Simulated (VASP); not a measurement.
System: zincblende GaP, space group F-43m (No. 216), 2 atoms in the primitive cell.

Space group F-43m (No. 216). a = 5.437 Å, b = 5.437 Å, c = 5.437 Å, α = 90.00°, β = 90.00°, γ = 90.00°
```tsv
atom	site	symmetry	x	y	z
Ga	4a	-43m	0.0000	0.0000	0.0000
P	4c	-43m	0.2500	0.2500	0.2500
```

VASP; PBEsol, VASP PAW PBE potentials, release 64 (Ga_d, P), no spin polarisation, no spin-orbit coupling, 8×8×8 k mesh, 520 eV cutoff.

Predict the main features of the band structure and density of states. The path is Γ–X–W–K–Γ–L–U–W–L–K|U–X.

The material is gapped. The gap along this path is 1.45 eV and indirect, from the valence-band top at Γ to the conduction-band bottom between Γ and X; the smallest direct gap is 1.81 eV, at Γ. At X the lowest conduction band lies only 0.05 eV higher. Three bands meet at the valence-band top at Γ: it is triply degenerate (spin aside). The top valence band spans 3.5 eV and the lowest conduction band 3.2 eV. The direct gaps are 4.24 eV at X, 8.12 eV at W and 2.75 eV at L.

The PAW data sets were made with another functional. Measured GaP has its conduction bottom near X; the order of its valleys hangs on the functional and the volume. LDA, GGA and most meta-GGA functionals understate gaps. The cell was derived from a database entry in an earlier step, so it needn't be the measured one.

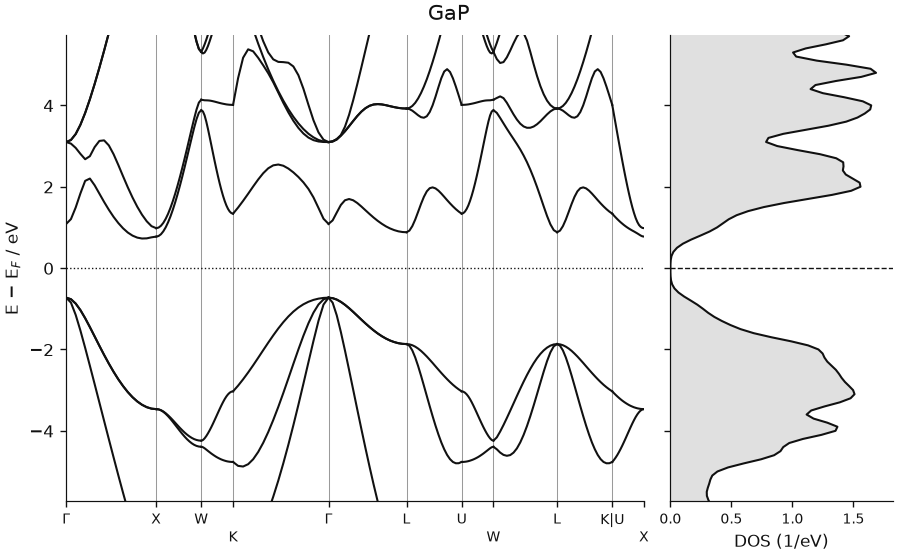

Band structure and density of states. Energies are counted from the Fermi level, put mid-gap where there is a gap. The DOS curve is built from the levels of the k mesh with Gaussians 0.55 eV wide, which also blur the band edges; ripples of that width can come from the mesh.

Cost: the PBEsol band structure behind this (2 atoms in its input) needed 46 s (wall time) on one MPI rank of Intel Xeon 6975P-C (Granite Rapids). Command: `mpirun -np 1 vasp_std > vasp.out`. The host was shared, so the time is rough.
